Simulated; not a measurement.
System: ZrO2, space group Pnma (No. 62), 12 atoms in the cell.

Space group Pnma (No. 62). a = 7.666 Å, b = 3.448 Å, c = 5.426 Å, α = 90.00°, β = 90.00°, γ = 90.00°
```
atom  site  symmetry       x       y       z
  Zr    4c       .m.  0.1696  0.7500  0.8560
   O    4c       .m.  0.8900  0.7500  0.8916
   O    4c       .m.  0.6434  0.2500  0.8691
```

Computed with an electronic-structure code: r2SCAN, Zr d U = 1 eV, built-in PAW, no spin polarisation, no spin-orbit coupling, 4×8×5 k mesh, 500 eV cutoff, Fermi-Dirac smearing of 0.05 eV.

What does the calculation give for the electronic structure? The path is Γ–X–S–Y–Γ–Z–U–R–T–Z|Y–T|U–X|S–R.

The material is gapped. The gap along this path is 4.88 eV and indirect, from the valence-band top between Γ and X to the conduction-band bottom at Γ; the smallest direct gap is 4.97 eV, between Γ and X. At X the top valence band lies only 0.09 eV lower. The top valence band spans 0.5 eV and the lowest conduction band 0.7 eV. The direct gaps are 5.92 eV at T, 5.76 eV at R and 5.17 eV at Γ.

The PAW data sets were made with another functional. The usual form of ZrO2 is monoclinic. In reduced coordinates of the cell that was run, X is (0, 0.5, 0), S is (0, 0.5, 0.5), Y is (0, 0, 0.5), Z is (0.5, 0, 0), U is (0.5, 0.5, 0), R is (0.5, 0.5, 0.5) and T is (0.5, 0, 0.5).

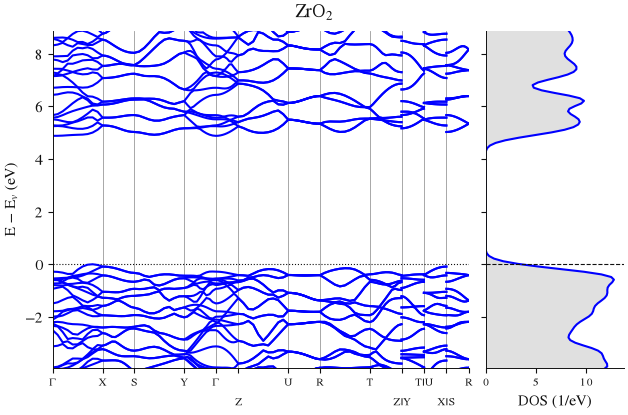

Band structure and density of states. Energies are counted from the top of the valence band. The DOS curve is built from the levels of the k mesh with Gaussians 0.55 eV wide, which also blur the band edges; ripples of that width can come from the mesh.

Cost: the r2SCAN+U band structure behind this (12 atoms in its input) took 46 s on 4 threads of Arm Neoverse V1, with a peak memory of 2 GiB. Launch command: `dft run input.yaml --threads 4 --pin off --max-ram 11264MiB --backend cpu --events-out ev --progress --plain --runs-dir out`. The host was shared, and the program was a development build.
